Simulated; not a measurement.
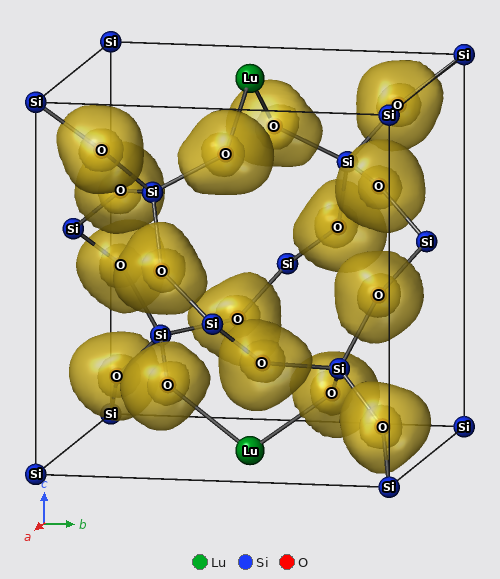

The picture shows: LuSi7O16 (cell with a defect). Isosurface of the electron localisation function at 0.75 (yellow), seen slightly off an axis. Only the valence region is drawn (cores and ρ < 0.01 e/Å³ removed). Sticks mark near contacts.

The SCF solution may not be the lowest one; spin-polarised.

Computed with DFT r2SCAN, scalar-relativistic, plane waves, PAW.

Core electrons are frozen (PAW), and the valence fields are smoothed inside the atomic spheres.

> What do the ELF domains correspond to?

At this value the surface marks out twelve regions on O in which the atom's valence shell and bonds are merged and four regions wrapped around O (the valence shell of each), counted in one cell of 24 atoms. Any copies at cell faces, edges or corners count once. Profiles from the grid: Si–O (1.60 Å): the ELF peaks at about 0.85 between the atoms; a shared but strongly polarised pair. Lu–O (2.05 Å): the ELF peaks at about 0.85 in the valence shell of O, 0.6 Å from its nucleus, and drops to about 0.15 between the two atoms; no localised pair shows between them.

Timing: the r2SCAN relaxation behind this (24 atoms in its input) took 2.2 min on 8 threads of Arm Neoverse V1, with a peak memory of 1.2 GiB. Command: `dft run input.yaml --threads 8 --pin off --max-ram 14336MiB --backend cpu --events-out ev --progress --plain --runs-dir out`. The host was shared with other jobs. The program was a development build.
